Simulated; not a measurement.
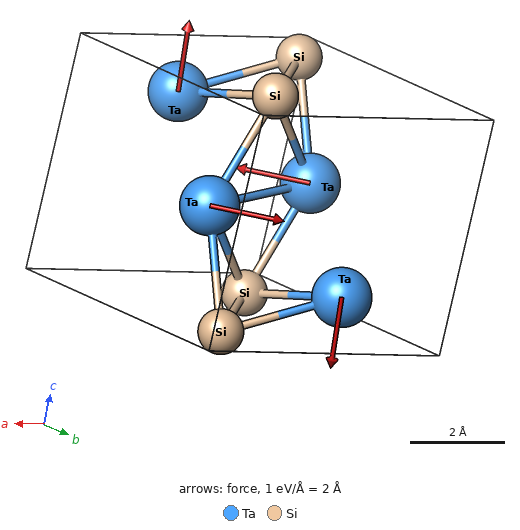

Starting geometry of a crystal of Ta2Si (a generated structure, set up in I4/mcm) (coarse preliminary run) with the computed forces as red arrows. A ball-and-stick model of the cell of the calculation, seen from a free direction.

Case: Hf → Ta on all its sites, cell and atoms relaxed.

Computed with DFT PBE, scalar-relativistic, plane waves, PAW.

Input
```yaml
crystal:
  lattice:
    - [-3.2426538843, 3.2426538843, 2.5577473952]
    - [3.2426538843, -3.2426538843, 2.5577473952]
    - [3.2426538843, 3.2426538843, -2.5577473952]
  atoms:
    - { symbol: Ta, position: [0.8431026419, 0.6568973581, 0.5] }
    - { symbol: Ta, position: [0.3431026419, 0.8431026419, 0.1862052838] }
    - { symbol: Ta, position: [0.1568973581, 0.3431026419, 0.5] }
    - { symbol: Ta, position: [0.6568973581, 0.1568973581, 0.8137947162] }
    - { symbol: Si, position: [0.75, 0.75, 0.0] }
    - { symbol: Si, position: [0.25, 0.25, 0.0] }
basis:
  ecutwfc: 420
kpoints:
  mp_grid: { grid: [6, 6, 6] }
hamiltonian:
  xc: pbe
scf:
  occupations: { method: gaussian, width: 0.1 }
output:
  forces: true
  stress: true
  eigenvalues: true
relax:
  adjacent_minimum: "off"
  f_tol: 0.05
  max_steps: 60
  cell: { stress_tol: 0.5 }
```

Run as
```bash
dft run input.yaml --threads 1 --pin off --max-ram 2560MiB --backend cpu --events-out ev --progress --plain --runs-dir out
```

### What follows when this structure is relaxed?

It isn't relaxed: the largest force vector, on Ta atoms, is 0.84 eV/Å. The atoms end up moving mostly along the starting forces (cosine between the two patterns 1.00). The largest moves relative to the cell, 0.055 Å, are those of Ta1, Ta2, Ta3 and Ta4. Ta2 goes along [−1 −1 −2]. Si stays in place. The volume changes by −9.4 %, with a = b = c 5.251 → 5.061 Å (−3.6 %), α 103.7° → 104.7°, β 103.7° → 104.7°, γ 121.7° → 119.6°. Among the contacts that change: Ta1–Ta2 3.460 → 3.274 Å, Ta1–Si5 2.761 → 2.642 Å, Ta1–Ta3 3.075 → 2.965 Å, Ta1–Ta3 (another image) 2.878 → 2.855 Å. The space group stays I4/mcm (No. 140). After 3 accepted moves (4 points after the start) the energy has fallen by 131 meV per atom. The largest force component goes from 0.59 to 0.013 eV/Å. The pressure goes from −17.41 to 0.02 GPa. The SCF was repeated once at an unchanged geometry on a basis and grid sized afresh for the cell, which shifted the energy by 0.3 meV per atom at most. The run took 33 s on 1 thread of Intel(R) Xeon(R) Processor @ 2.70GHz, with other jobs on the host, peak memory 0.45 GiB.
